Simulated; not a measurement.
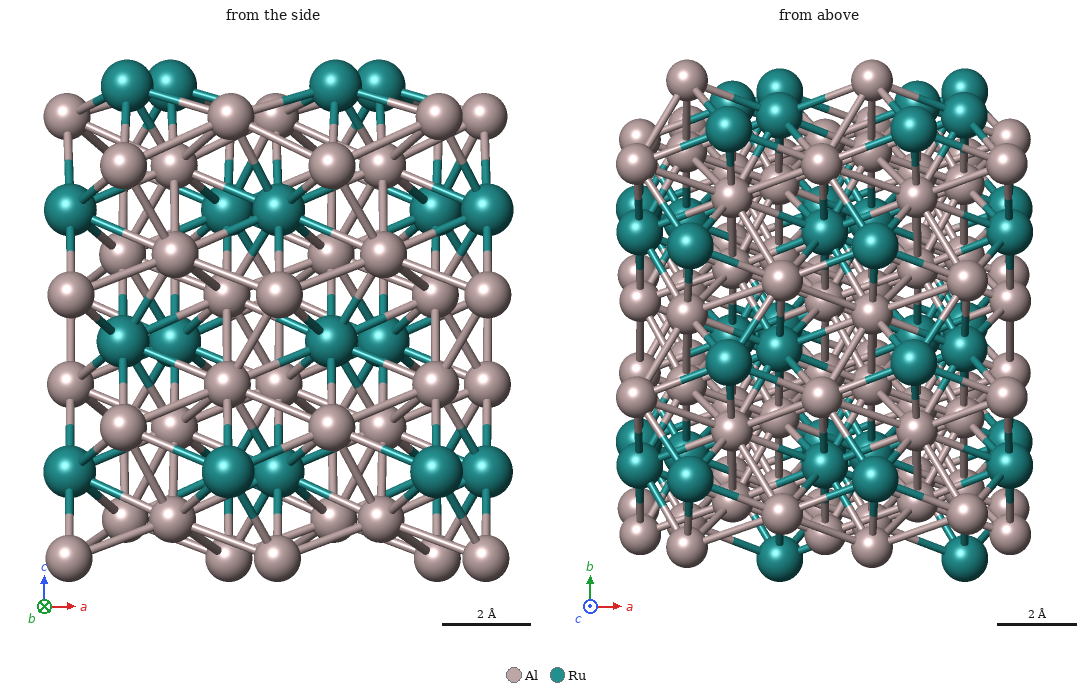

A ball-and-stick picture of a periodic slab, seen from the side and from above. The surface normal points up in side views; the vacuum is left out. 2×2 cells are drawn in the plane, with atoms at the edges repeated.

The cell holds 16 Al, 8 Ru. The slab was cut from bulk Al2Ru (Fddd).

Question: Give the termination of both faces.

Answer: The top face ends in Ru, the bottom face in Al. The faces differ, so the slab can carry a dipole.

Question: Read the thickness off the scale bar.

Answer: About 11 Å from the lowest to the highest atom.

Question: What is the order of the atomic planes, starting from the top?

Answer: Twelve planes: Ru / Al / Al / Ru / Al / Al / Ru / Al / Al / Ru / Al / Al.

Question: Give the Miller indices of the face.

Answer: (0 1 1).

Results below were computed with DFT PBE, scalar-relativistic, plane waves, PAW; the settings were an energy cutoff of 420 eV, k-grid 7×6×1, Gaussian smearing of 0.05 eV, no spin polarisation.

Question: What work functions does the calculation give?

Answer: 4.22 eV at the top and 4.49 eV at the bottom.

Its origin is a structure based on an entry of the Materials Project, from which, or from its relaxed cell, a slab was cut. The atoms were relaxed in a fixed cell with DFT PBE, scalar-relativistic, plane waves, PAW.

Timing: the PBE relaxation behind this (24 atoms in its input) needed 13 min on 2 threads of Intel Xeon at 2.5 GHz (Skylake/Cascade Lake), with a peak memory of 1.8 GiB. Command: `dft run input.yaml --threads 2 --pin off --max-ram 5120MiB --backend cpu --events-out ev --progress --plain --runs-dir out`. The host was shared, and the program was a development build.
